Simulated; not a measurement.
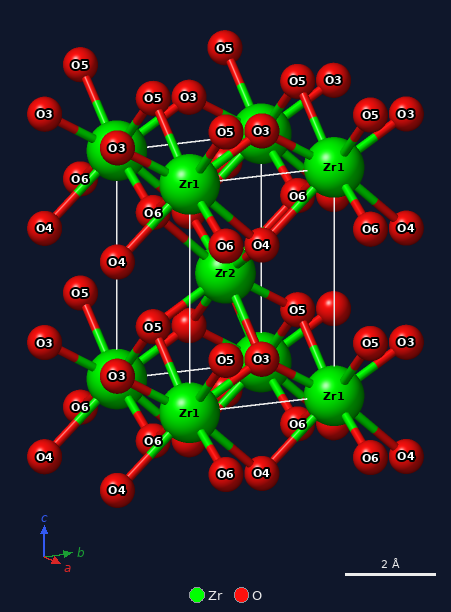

The starting point is solid ZrO$_{2}$ (built on the measured structure type) at its r2SCAN-relaxed geometry. Style: ball-and-stick. Shown: the cell of the calculation, from a free direction.

All numbers below come from DFT, r2SCAN, plane waves, PAW. Settings: plane-wave cutoff 500 eV; k-point mesh 8 × 8 × 6; occupations fixed; no spin polarisation.

The variant: The cell is strained by −3.0 % along b and none across it (volume −3.0 %). The atoms were relaxed with r2SCAN under that strain, and this is a single point on that geometry.

**Predict the response.**

Some distances before and after: O–Zr 2.398 → 2.342 to 2.386 Å, O–Zr 2.074 → 2.048 to 2.075 Å. The space group (tolerance 0.01 Å) goes from P4_2/nmc (No. 137) to Pmmn (No. 59). Energy change: +12.9 meV per atom. The pressure goes from 0.0 to 7.4 GPa. The principal stresses (compression positive) are 12.5 GPa along b, 7.4 GPa along a, 2.4 GPa along c. The forces stay under 0.01 eV/Å.

The changed structure in the same view:

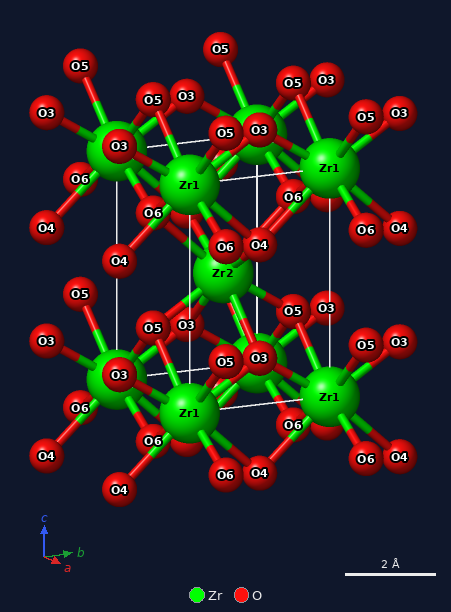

Time and hardware: of two timed runs behind this (r2SCAN single point; inputs of 6 atoms), the shorter needed 5.8 s of wall time and the longer 9 s, on 4 threads of Arm Neoverse V1. The hosts were shared, so the times are rough. The program was a development build.
